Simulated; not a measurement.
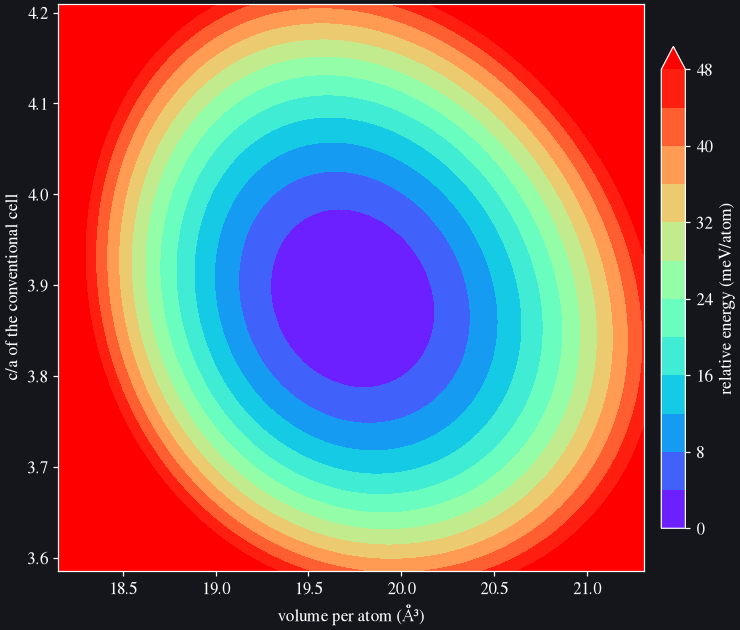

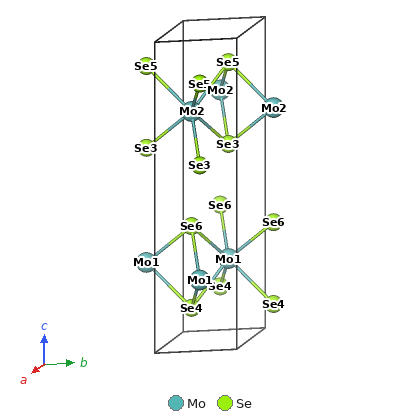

Energy landscape of MoSe₂ (P6_3/mmc, No. 194; 6 atoms in the cell). The energy is mapped over volume and the cell's shape. Coordinates scanned: (1) volume per atom; (2) c/a of the conventional cell. Nothing is relaxed (fractional coordinates fixed). Grid: 7 × 7 points. Points are written as (first, second). Energies: meV/atom, counted from the lowest grid point. Method: DFT PBE+D3(BJ), scalar-relativistic, plane waves, PAW. Settings: cutoff 420 eV, k-mesh 12×12×4 in the order of the run's cell vectors, gaussian smearing 0.05 eV, no spin polarisation.

In the figure: filled contours, one colour for all values above the top of the scale. Between grid points the surface is interpolated. The second picture is the structure at the lowest point

Q: Summarise what can be read from the map.

A: The lowest grid point is at (19.73 Å³, 3.885). No other kind of well shows on this grid. The highest grid point, (18.15 Å³, 3.586), lies 118 meV/atom above the lowest. Round the minimum the two coordinates are weakly coupled (coupling 0.14 in units of the two stiffnesses).

The whole map (49 points run) took 19 min on 2 threads of Arm Neoverse N1, with other jobs on the host.

PAW datasets: the set soft_1.
